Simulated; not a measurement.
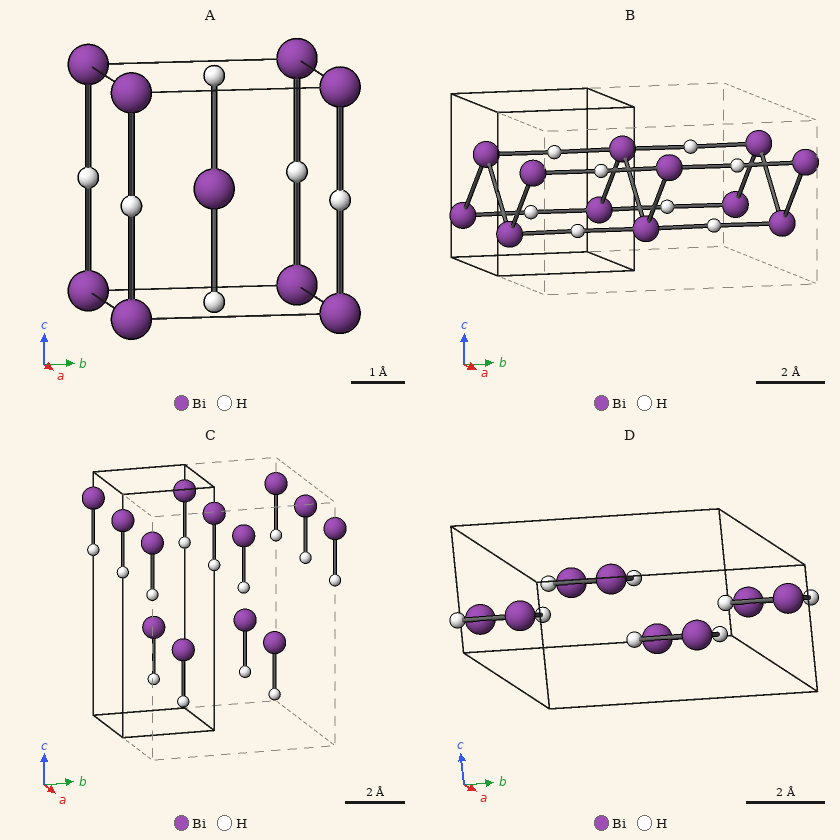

Four structures of BiH, each relaxed to rest (conventional cells in solid outline, small ones repeated, each panel with its own scale). Method: DFT PBE, scalar-relativistic, plane waves, PAW, without spin polarisation.

Question: Give the type and space group of each panel.

Answer: A: 4 atoms a cell on a body-centred tetragonal lattice, I4/mmm; B: 4 atoms a cell on a primitive orthorhombic lattice, Pmma; C: 4 atoms a cell on a body-centred tetragonal lattice, I4mm; D: 8 atoms a cell on a base-centred monoclinic lattice, C2/m.

Question: Which of these is lowest in energy, and how far above it do the others lie?

Answer: C, then B (+63 meV/atom), D (+191 meV/atom) and A (+373 meV/atom), energies at zero smearing.

Question: Collect the results in a table.

Answer:
| panel | structure | E − E(lowest) (meV/atom) | volume (Å³/atom) | gap (eV) |
| --- | --- | --- | --- | --- |
| C | I4mm | 0 | 23.4 | metal |
| B | Pmma | 63 | 23.5 | metal |
| D | C2/m | 191 | 20.8 | metal |
| A | I4/mmm | 373 | 18.2 | metal |

Some of these may be structure types tried for this composition rather than known phases, and the most stable form need not be among them. Gaps are taken on the k-mesh, the band path or extra points of each run.

Time and hardware: 4 timed runs behind this (PBE cell relaxation; inputs of 2 to 4 atoms) took 40 s to 17 min of wall time each, on 1 to 2 threads of various AMD EPYC, Arm Neoverse and Intel Xeon processors. The hosts were shared, so the times are rough. The program was a development build.
